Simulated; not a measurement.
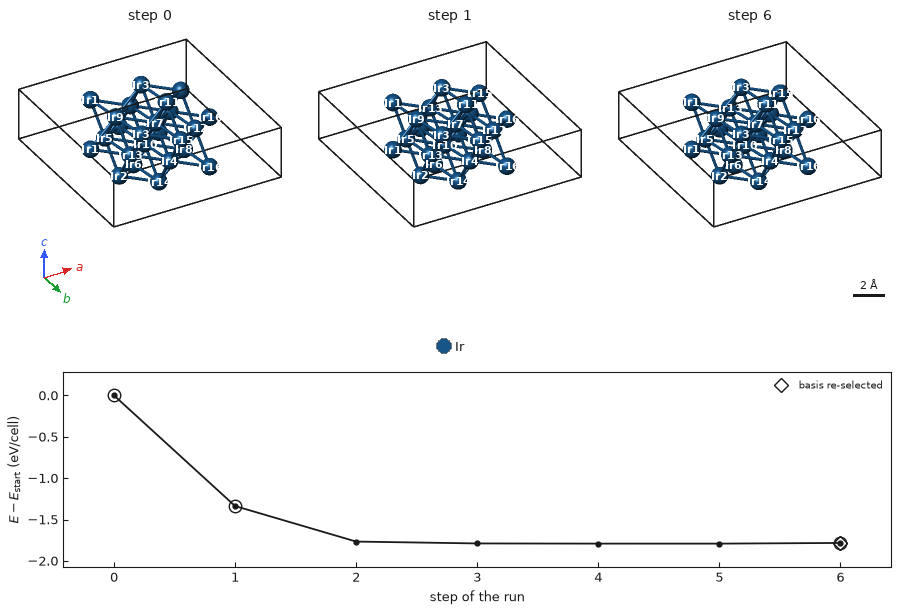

Frames of a relaxation of a wire of composition Ir, marked on the history of the run. The picture is a ball-and-stick view of the cell of the calculation, with the vacuum cut short, seen from a free direction.

Case: wire along [0 0 1], 16 atoms a period.

Level of theory: DFT PBE, scalar-relativistic, plane waves, PAW. Settings: plane-wave cutoff 420 eV; k-point mesh 1 × 1 × 14; occupations gaussian; smearing width 0.05 eV; no spin polarisation; cell relaxed at fixed a, b, alpha, beta, gamma; force threshold 0.02 eV/Å; at most 45 steps.

Describe the path.

Answer. The largest moves relative to the structure's centre, 0.095 Å, are those of Ir1, Ir6, Ir11 and Ir16. Along the periodic axis the drawn cell goes c 3.871 → 3.677 Å (−5.0 %). Some distances before and after: Ir1–Ir13 2.737 → 2.616 Å, Ir10–Ir14 2.737 → 2.628 Å, Ir12–Ir15 2.737 → 2.660 Å, Ir4–Ir13 2.737 → 2.788 Å. Over 5 accepted moves (6 points after the start) the energy falls by 1.783 eV per cell of the calculation. Largest force component: 1.3 eV/Å at the start, 0.0021 eV/Å at the end. The SCF was repeated once at an unchanged geometry on a basis and grid sized afresh for the cell, which shifted the energy by 8.2 meV per cell of the calculation at most. Energy changes below include the shifts from bases selected anew. From step 0 to 1: Ir atoms move most (0.18 Å), energy −1.337 eV per cell of the calculation. From step 1 to 6: Ir atoms move most (0.08 Å), energy −0.446 eV per cell of the calculation.

```
step  E − E(0), meV/atom  largest force component, eV/Å                      note
   0                0.00                         1.2968                          
   1              -83.57                         1.0815                          
   2             -110.42                         0.2457                          
   3             -111.83                         0.0549                          
   4             -111.96                         0.0239                          
   5             -111.97                         0.0020                          
   6             -111.46                         0.0021  same geometry, new basis
```

Timing: the PBE cell relaxation behind this (16 atoms in its input) took 4.9 min of wall time on 4 threads of Arm Neoverse V2, with a peak memory of 2.9 GiB. Launch command: `dft run input.yaml --threads 4 --pin off --max-ram 11264MiB --backend cpu --events-out ev --progress --plain --runs-dir out`. The host was shared with other jobs. The program was a development build.
